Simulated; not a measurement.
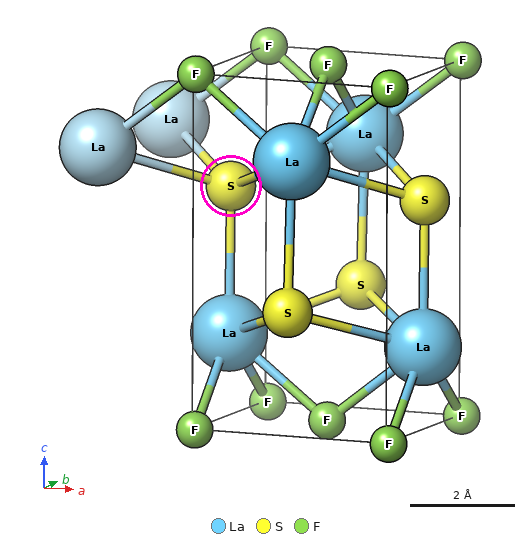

We look at a ball-and-stick model of the crystal slightly off an axis. The frame is the unit cell; atoms at its boundary are shown with their periodic copies. The neighbours of the ringed atom that lie outside the box are added in fainter colours.

Lattice parameters: a = 4.03 Å, b = 4.11 Å, c = 6.96 Å, α = 89.44°, β = 91.07°, γ = 90.75°.

Determine the stoichiometry.

Answer. LaSF. The cell holds 2 La, 2 S, 2 F, counting shared atoms by their share.

Give the element and the coordination of the marked atom.

Answer. It is a sulfur atom, bonded to five La at about 2.9 to 3.1 Å.

What extended units do the bonds make?

Answer. The bonds build a three-dimensional framework.

What structure would it have without the distortion?

Answer. It is a distorted form of a primitive tetragonal structure, space group P4/nmm (No. 129) within 0.25 Å: PbFCl type.

The model was built from a structure as deposited in the Crystallography Open Database. The cell was then strained or its atoms displaced on purpose. A calculation with the program used it as input.

Time and hardware: the r2SCAN single point behind this (6 atoms in its input) needed 18 s on 4 threads of Arm Neoverse V1, with a peak memory of 0.7 GiB. The command was `dft run input.yaml --threads 4 --pin off --max-ram 8192MiB --backend cpu --events-out ev --progress --plain --runs-dir out`. The host was shared, so the time is rough. The program was a development build.
